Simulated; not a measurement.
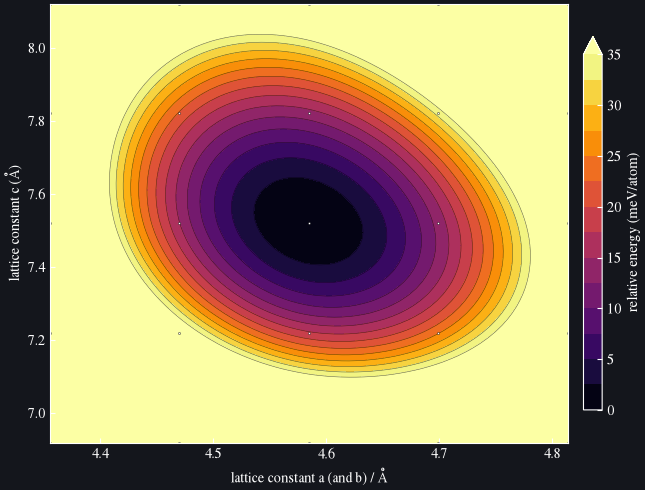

CdTe (P6_3mc, No. 186; 4 atoms in the cell). The energy is mapped over the lattice constants a and c of the conventional cell. First axis: lattice constant a (and b). Second axis: lattice constant c. Nothing is relaxed (fractional coordinates fixed). Grid: 5 × 5 points. Points are written as (first, second). Energies: meV/atom, counted from the lowest grid point. Computed with an electronic-structure code, DFT PBEsol, scalar-relativistic, plane waves, PAW. Settings: cutoff 420 eV, k-mesh 9×9×4 in the order of the run's cell vectors, gaussian smearing 0.05 eV, no spin polarisation.

The picture shows filled contours, dots at the grid points, one colour for all values above the top of the scale. Between grid points the surface is interpolated.

Estimate the position of the minimum and the force constants in these coordinates.

Answer. The interpolated minimum is at lattice constant a (and b) ≈ 4.585 Å, lattice constant c ≈ 7.52 Å. The curvatures there are about 8.7 eV/Å² and 1.4 eV/Å², with a cross term of about 0.78 eV/Å² (per cell of 4 atoms). Round the minimum the valley is somewhat tilted: raising lattice constant a (and b) shifts the best value of lattice constant c downwards (coupling k₁₂/√(k₁₁k₂₂) about 0.2).

PAW datasets: the set soft_1.

The run behind this (4 atoms in its input) needed 17 min on one thread of Arm Neoverse N1. Command: `dft run input.yaml --threads 1 --pin off --max-ram 2048MiB --backend cpu --events-out ev --progress --plain --runs-dir out`. The host was shared, so the time is rough. The program was a development build.
